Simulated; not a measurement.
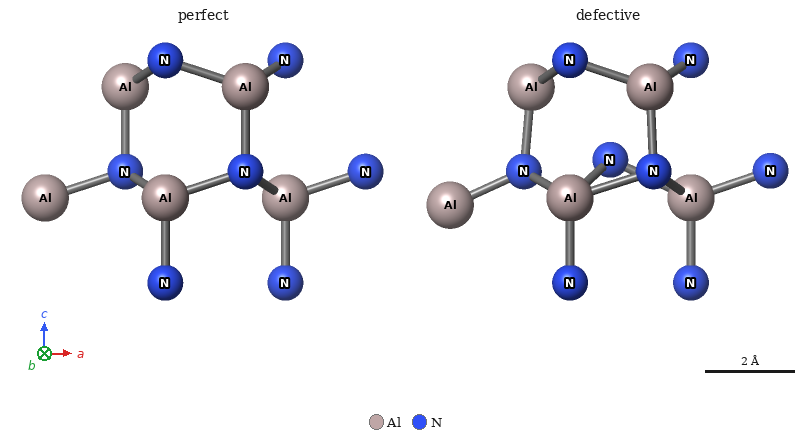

Left: perfect AlN. Right: the same region with one point defect, after relaxing the atoms in a supercell of 16 sites. Style: ball-and-stick. Shown: the atoms within 3.8 Å of one point, in a slice 5.0 Å thick across the line of sight, along the b axis.

Computed with DFT PBE, scalar-relativistic, plane waves, PAW. Set-up: plane-wave cutoff 420 eV; k-point mesh 1 × 1 × 1; occupations gaussian; smearing width 0.01 eV; collinear spin. The cell is small and the k-mesh coarse, so the numbers are rough. The axes drawn are those of the host's conventional cell.

> What kind of defect was made?

An extra nitrogen atom is put between the host's atoms (an interstitial).

The charge state of the cell is 0.

> What does the relaxation do around it?

The N atom starts at a place that has, in the undisturbed host, about 3 N at 2.00 Å, 6 Al at 2.09 to 2.32 Å around it and ends with 3 N at 1.97 Å, 3 Al at 2.01 Å. Of the host's atoms, an aluminium atom moves furthest from its site, by 0.16 Å. The N atom itself moves about 0.60 Å from where it was put, the exact value depending on how a shift of the host is counted. Relaxing the atoms from the host's sites lowers the energy by 1.40 eV. At a tolerance of 0.02 Å the relaxed supercell has space group P3m1.

Wall-clock times, where recorded: PBE single point (16 atoms), 0.48 s on 4 threads of Arm Neoverse V1; PBE relaxation (17 atoms), 4.8 s on 4 threads of Arm Neoverse V2. The times give a sense of scale, and aren't a controlled comparison. The machines were shared, so the times are rough. The program was a development build.
